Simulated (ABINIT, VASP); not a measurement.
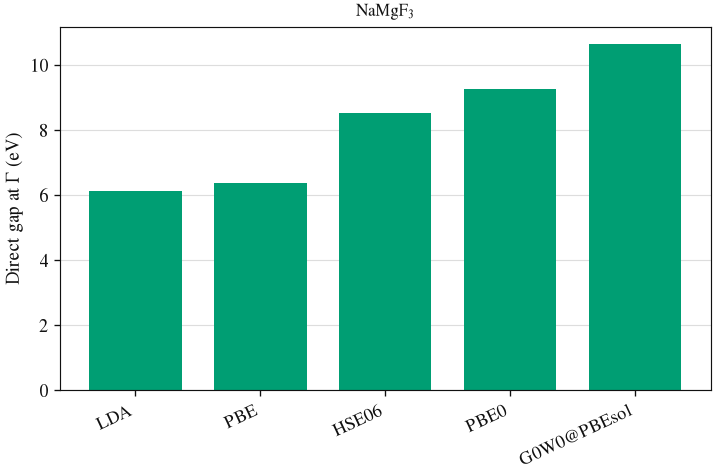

Direct gap at Γ, by several methods on one cell of cubic perovskite-type NaMgF₃, space group Pm-3m, 5 atoms in the cell; cubic a = 3.951 Å. All runs are without spin-orbit coupling and carry no moments. The smallest gap is indirect or lies off these points.

> How do the methods rank at Γ?

From low to high: LDA 6.11, PBE 6.36, HSE06 8.53, PBE0 9.27, G0W0@PBEsol 10.64 eV.

| method | program | Γ (eV) |
| --- | --- | --- |
| LDA | ABINIT | 6.11 |
| PBE | VASP | 6.36 |
| HSE06 | VASP | 8.53 |
| PBE0 | VASP | 9.27 |
| G0W0@PBEsol | VASP | 10.64 |

Settings. LDA: PseudoDojo NC SR LDA v0.4.1 standard, 5×5×5 k mesh, 1088 eV cutoff, Fermi-Dirac smearing of 0.05 eV (ABINIT 10.8.3 (patched build)). PBE: VASP PAW PBE potentials, release 64 (Mg, Na_pv, F), 7×7×7 k mesh, 520 eV cutoff, Fermi-Dirac smearing of 0.05 eV (VASP 6.6.1). HSE06: VASP PAW PBE potentials, release 64 (Mg, Na_pv, F), 4×4×4 k mesh, 520 eV cutoff, Gaussian smearing of 0.02 eV (VASP 6.6.1). PBE0: VASP PAW PBE potentials, release 64 (Mg, Na_pv, F), 4×4×4 k mesh, 520 eV cutoff, Gaussian smearing of 0.02 eV (VASP). G0W0@PBEsol: PBEsol, VASP PAW PBE potentials, release 64 (Mg_GW, Na_sv_GW, F_GW), 4×4×4 k mesh, 500 eV cutoff, Gaussian smearing of 0.01 eV (VASP 6.6.1), G0W0 with GW iterations 1, cutoff of the response function 150 eV, frequency points 50 and empty bands 257.

These are five of the 7 methods that were run on this cell. The runs come from different programs and meshes, which adds differences of its own. NaMgF3 is cubic only at high temperature; at room temperature it is distorted. HSE06, PBE0 and G0W0@PBEsol: the PAW data sets were made with another functional. LDA, GGA and most meta-GGA functionals understate gaps. G0W0@PBEsol: bands, screening cutoff and mesh are small and nothing is extrapolated, so the quasiparticle values aren't converged. Over all k points computed the smallest gap is 5.72 eV in LDA, 5.95 eV in PBE, 8.09 eV in HSE06, 8.84 eV in PBE0 and 10.18 eV in G0W0@PBEsol, and such a mesh can miss a smaller one. The GW values are at finite bands, cutoffs and mesh, short of the basis limit.

Wall times: LDA single point in ABINIT, 44 s on one thread. Between them, the runs used 1 to 4 threads or MPI ranks of various Arm Neoverse and Intel Xeon processors. The times give a sense of scale, and aren't a controlled comparison. The hosts were shared with other jobs.
